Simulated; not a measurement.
## Band-structure calculation, with input and output: K

The run: band-structure calculation of K (I4/mmm, 1 atom in the cell). Method and program: DFT, PBEsol, all-electron LAPW, scalar-relativistic, no spin polarisation.

The structure derives from an entry of the Crystallography Open Database. It belongs to a series of runs on one base structure; here: equal xx and yy strain of +1 %. Figures and captions count atoms from 1; the log counts them from 0 in places.

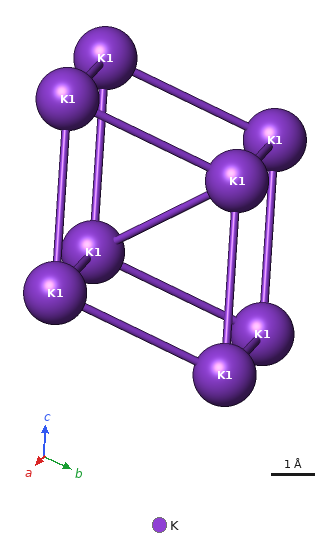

The input geometry (ball-and-stick view of the cell of the calculation, seen slightly off an axis; atoms are numbered from 1 in the order of the input). Near neighbours in the crystal (not all of them lie inside the picture): K has 8 K at 4.56 Å.

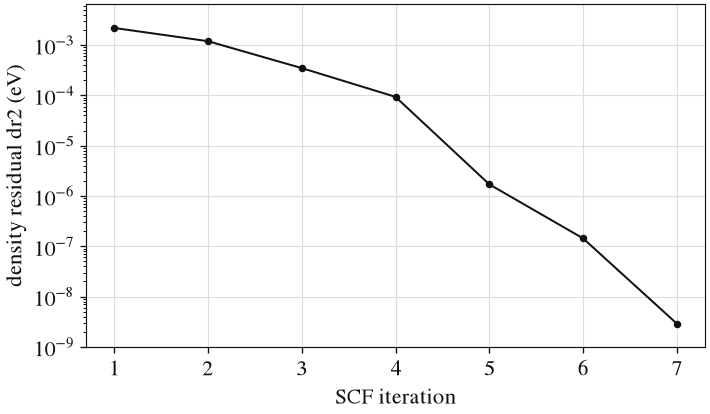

Convergence of the self-consistent field: density residual dr2 against the SCF iteration. The residual falls at every step.

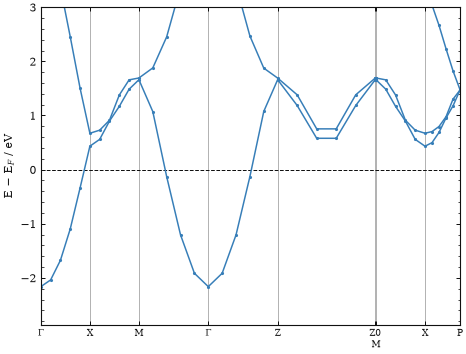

Band structure along Γ–X–M–Γ–Z–Z0–M–X–P, with energies from the Fermi level. Bands cross the Fermi level: a metal at this level of theory.

These pictures come from the run below.

## Input file
```yaml
crystal:
  lattice:
    - [-2.64418, 2.64418, 2.618]
    - [2.64418, -2.64418, 2.618]
    - [2.64418, 2.64418, -2.618]
  atoms:
    - { symbol: K, position: [0.0, 0.0, 0.0] }
kpoints:
  mp_grid: { grid: [10, 10, 10] }
  band_path:
    path:
      - [0.0, 0.0, 0.0]
      - [0.0, 0.0, 0.5]
      - [-0.5, 0.5, 0.5]
      - [0.0, 0.0, 0.0]
      - [0.4950740124, 0.4950740124, -0.4950740124]
      - [-0.4950740124, 0.5049259876, 0.4950740124]
      - [-0.5, 0.5, 0.5]
      - [0.0, 0.0, 0.5]
      - [0.25, 0.25, 0.25]
    npoints: 5
scf:
  occupations: { method: fermi_dirac, width: 0.08 }
hamiltonian:
  xc: pbesol
  pseudopotentials: { kind: all_electron, lapw: { basis_error: 0.0005 } }
output:
  forces: true
  stress: true
  eigenvalues: true
```

Run as:
```bash
dft run input.yaml --threads 1 --pin off --max-ram 3072MiB --backend cpu --events-out ev --progress --plain --runs-dir out
```

## The program's output
```
LAPW: plane waves up to 4.028 Å⁻¹, error target 5.0e-4 eV per atom; small_component_spin mean_spin; K in spheres of 2.282 Å, 9 of its electrons in bands, Dirac shells [] (how accurate: hamiltonian.pseudopotentials.lapw.basis_error, Limitations)
Engine: dft, aarch64-unknown-linux-gnu
Pseudopotentials: kind: all_electron
Pseudopotential: K, LAPW, valence charge 9, lapw/all_electron/scalar/gaussian/K, Koelling and Harmon's equation, gaussian nucleus
Functional definition: PBEsol
  exchange = pbesol_x
  correlation = pbesol_c
Crystal: 1 atoms, lattice volume = 73.217 Å³
Basis set: ecut = 61.802209114662276 eV, 79 PW (Γ), exchange–correlation at level 2
Bands: 9, of which v1, the nominal top of the filled ones, is band 5 counted from 1 (4 counted from 0)
Symmetry: 16 space group operations
Space group: I4/mmm (ITA 139), of the structure as read, at distance tolerance 4.2e-5 Å
k-points: 102 of 1000
Non-local potential: K, projectors of the file, none
Initial density: superposition of atomic densities (chi_scale 0.1, normalization cell)
Initial wavefunctions: plane waves of lowest kinetic energy (no species holds an atomic orbital)
Functional: x = pbesol(κ = 0.804, μ = 0.12345679012345678), c = pbesol(β = 0.046)
iter 1 solved again at ethr=2.45e-5 eV; its pass at ethr=1.00e-1 eV (dr2=2.20e-3 eV) is discarded
SCF iter   1: F=—  HF=-16362.878880 eV  |F-HF|=—  |Δ(HF+E_count)|=         —  Δρ=1.23e-3  dr2=2.20e-3  ethr=2.45e-5  ⟨swp⟩=4.3  Hψ=7671  notcnv=0
preconditioner: auto → Kerker (q_TF=auto, 1.924 Å⁻¹)  [metal: Δε(μ)=0.016 eV  Ē_g=4.075 eV  σ=0.080 eV  W_gap=0.05  n_scr=12 (ndim 8)  ℏωp=4.3 eV  f_vac=0.000  D(μ)=0.89/eV (n_scr^D=0)]
SCF iter   2: F=—  HF=-16362.877801 eV  |F-HF|=—  |Δ(HF+E_count)|=   1.08e-3  Δρ=8.57e-4  dr2=1.20e-3  ethr=2.45e-5  ⟨swp⟩=2.0  Hψ=3147  notcnv=0
SCF iter   3: F=—  HF=-16362.878104 eV  |F-HF|=—  |Δ(HF+E_count)|=   3.03e-4  Δρ=4.19e-4  dr2=3.50e-4  ethr=1.34e-5  ⟨swp⟩=2.0  Hψ=3147  notcnv=0
SCF iter   4: F=—  HF=-16362.878215 eV  |F-HF|=—  |Δ(HF+E_count)|=   1.11e-4  Δρ=2.06e-4  dr2=9.38e-5  ethr=3.88e-6  ⟨swp⟩=2.0  Hψ=3147  notcnv=0
iter 5 solved again at ethr=1.89e-8 eV; its pass at ethr=1.04e-6 eV (dr2=1.71e-6 eV) is discarded
SCF iter   5: F=—  HF=-16362.878263 eV  |F-HF|=—  |Δ(HF+E_count)|=   4.75e-5  Δρ=3.36e-5  dr2=1.71e-6  ethr=1.89e-8  ⟨swp⟩=2.0  Hψ=4972  notcnv=0
SCF iter   6: F=—  HF=-16362.878263 eV  |F-HF|=—  |Δ(HF+E_count)|=   9.77e-8  Δρ=1.12e-5  dr2=1.44e-7  ethr=1.89e-8  ⟨swp⟩=2.0  Hψ=3147  notcnv=0
SCF iter   7: F=-16362.878263 eV  HF=-16362.878263 eV  |F-HF|=2.34e-9  |Δ(HF+E_count)|=   2.17e-8  Δρ=1.61e-6  dr2=2.90e-9  ethr=1.60e-9  ⟨swp⟩=2.0  Hψ=3147  notcnv=0
SCF 1 converged in 7 iterations: F = -16362.878263 eV  dr2 = 2.90e-9
NSCF: frozen V_eff on 41 k-points
SCF converged after 7 iterations
Free energy (F): -16362.878263 eV
Harris-Foulkes:  -16362.878263 eV  (|F-HF|=2.34e-9)
Internal energy: -16362.860050 eV  (E = F + TS)
E sigma→0 (E₀):  -16362.869156 eV
Entropy (-TS):   -0.018213 eV (-18.213 meV/atom)
Fermi energy:    1.908314 eV
--- Per-component energies (eV) ---
  E_band       = -140.765326
  E_kinetic    = 16472.942072
  E_xc         = -886.693997
  E_electrostatic = -31949.108124  (all electrons and nuclei)
  E_smearing   = -0.018213  (= −TS)
  E_closure    = 0.000000  (closes the sum)
  E_atoms      = -16361.764998  (free atoms, spherical and without spin; not in F)
  Σ components = -16362.878263   (vs F -16362.878263, Δ=0.00e0)
  Basis errors (estimates in eV, not in F): energy 1.3e-4 per atom: plane waves 1.3e-4 (6.6e-5 summed), levels above the bands 6.1e-29, relativity 1.3e-9, radial functions 2.4e-6, core shells 4.1e-12; eigenvalues (radial functions only) 1.9e-6; not estimated: angular momenta, meshes, grids; target (lapw.basis_error) 5.0e-4; muffin-tin radii K 2.282 Å
--- Forces (eV/Å), atoms counted from 1 ---
  atom   1  K     -0.00000000     0.00000000    -0.00000000
  max |Σ_I F_I| component: 3.08e-33 eV/Å
--- Stress (GPa, compression-positive) ---
       -0.102611       0.000000      -0.000000
        0.000000      -0.102611       0.000000
       -0.000000       0.000000      -0.102945
  P = ⅓ Tr σ = -0.1027 GPa (-1.027 kbar)
--- Band table (eV; the first three rows and the last of 102) ---
  k-point 0: bands = ["-30.0791", "-13.5901", "-13.5900", "-13.5900", "-0.2533", "6.1692", "6.2187", "6.2187", "7.0793"]
  k-point 1: bands = ["-30.0787", "-13.5968", "-13.5923", "-13.5900", "-0.1294", "5.9745", "6.0647", "6.3175", "6.8875"]
  k-point 2: bands = ["-30.0776", "-13.6144", "-13.5981", "-13.5899", "0.2341", "5.2724", "5.7330", "6.6099", "6.8529"]
  k-point 101: bands = ["-30.0714", "-13.6408", "-13.6408", "-13.6395", "3.5691", "3.6011", "5.3475", "5.3475", "5.4606"]
```

## Summary

| quantity | value |
| --- | --- |
| outcome | converged |
| space group (tolerance 0.01 Å) | I4/mmm (139) |
| electrons in bands | 9 |
| free energy | −16362.8783 eV |
| Fermi energy | 1.908 eV |
| pressure | −0.10 GPa |
| electronic character | metal |
| largest force (length of the vector) | under 0.001 eV/Å |
| hardware | 1 thread of Arm Neoverse V2, 112 GiB of memory available, shared host |
| wall time | 3.7 s |
| peak memory | 0.21 GiB |
